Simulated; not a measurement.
LaInO$_{3}$

```
La In O
1.0
     5.94311    0.00000    0.00000
     0.00000    8.21568    0.00000
     0.00000    0.00000    5.70051
La In O
4 4 12
Cartesian
  5.6062 2.0539 0.0996
  3.3085 6.1618 2.9498
  2.6346 2.0539 2.7507
  0.3369 6.1618 5.6009
  0.0000 0.0000 2.8503
  2.9716 0.0000 0.0000
  2.9716 4.1078 0.0000
  0.0000 4.1078 2.8503
  0.2852 2.0539 3.5206
  2.6863 6.1618 0.6703
  3.2568 2.0539 5.0302
  5.6579 6.1618 2.1799
  1.1751 0.5112 1.1119
  1.7964 7.7045 3.9622
  4.1467 3.5967 1.7383
  4.7680 4.6190 4.5886
  4.7680 7.7045 4.5886
  4.1467 0.5112 1.7383
  1.7964 4.6190 3.9622
  1.1751 3.5967 1.1119
```

Space group Pnma.

The calculation used DFT PBEsol, scalar-relativistic, plane waves, PAW.

In a PAW calculation such maps are meaningful between the atoms, not at the nuclei.

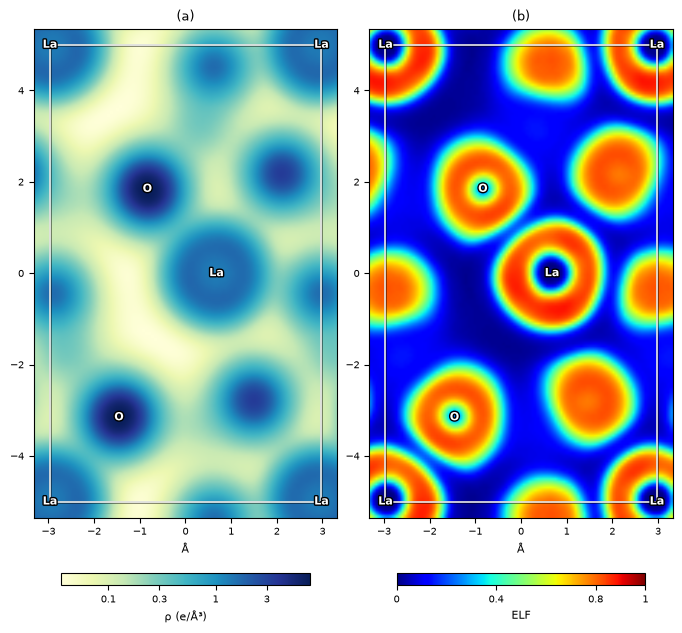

Figure 1. (a) valence charge density (pseudo); (b) ELF on the (011) plane of the conventional cell.

What does the map show?

Answer.
- The plane passes through La and O nuclei.
- Atoms just off the plane (O, 0.5 Å away) can leave unmarked features too.
- La–O (2.39 Å): ρ at the midpoint is about 0.49 e/Å³; the ELF is about 0.25 at the midpoint; an ionic contact with no shared pair.
- Between the atoms the lowest density in this plane is 0.04 e/Å³.
- The features right at La lie inside the PAW spheres, where the map follows smoothed inner orbitals and isn't to be read closely.

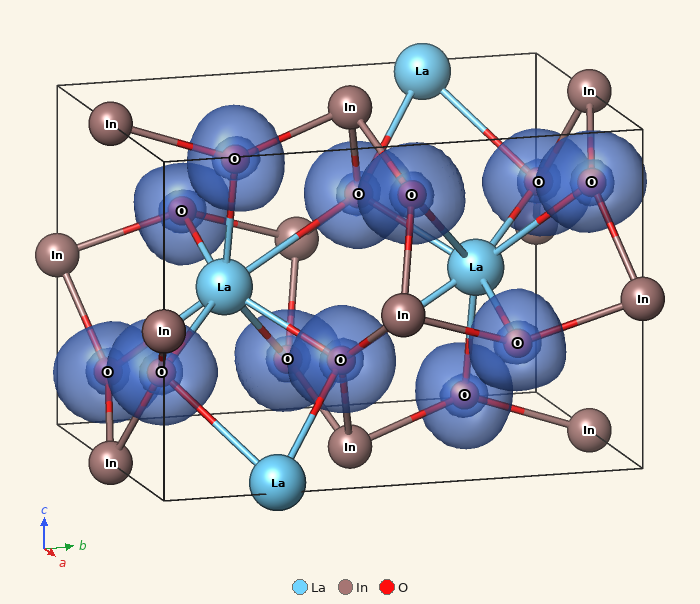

Figure 2. Isosurface of the ELF at 0.7 (blue), seen slightly off an axis. Only the valence region is drawn (cores and ρ < 0.01 e/Å³ removed). Sticks mark near contacts.

What do the ELF domains correspond to?

Answer. At this value the surface marks out twelve regions wrapped around O (the valence shell of each), counted in one cell of 20 atoms. Any copies at cell faces, edges or corners count once. Profiles from the grid: In–O (2.16 Å): the ELF peaks at about 0.80 in the valence shell of O, 0.6 Å from its nucleus, and is about 0.15 at the midpoint: no localised pair shows between them. La–O (2.36 Å): the ELF is about 0.25 at the midpoint; a largely ionic contact.

Metal or insulator at this level of theory?

Answer. It is gapped, with a Kohn–Sham gap of 2.9 eV at the computed k-points, an upper bound to the gap of this method.

Time and hardware: the PBEsol cell relaxation behind this (20 atoms in its input) took 46 s of wall time on 8 threads of Intel Xeon Platinum 8259CL (Skylake/Cascade Lake), with a peak memory of 2 GiB. The command was `dft run input.yaml --threads 8 --pin off --max-ram 22528MiB --backend cpu --events-out ev --progress --plain --runs-dir out`. The host was shared with other jobs. The program was a development build.
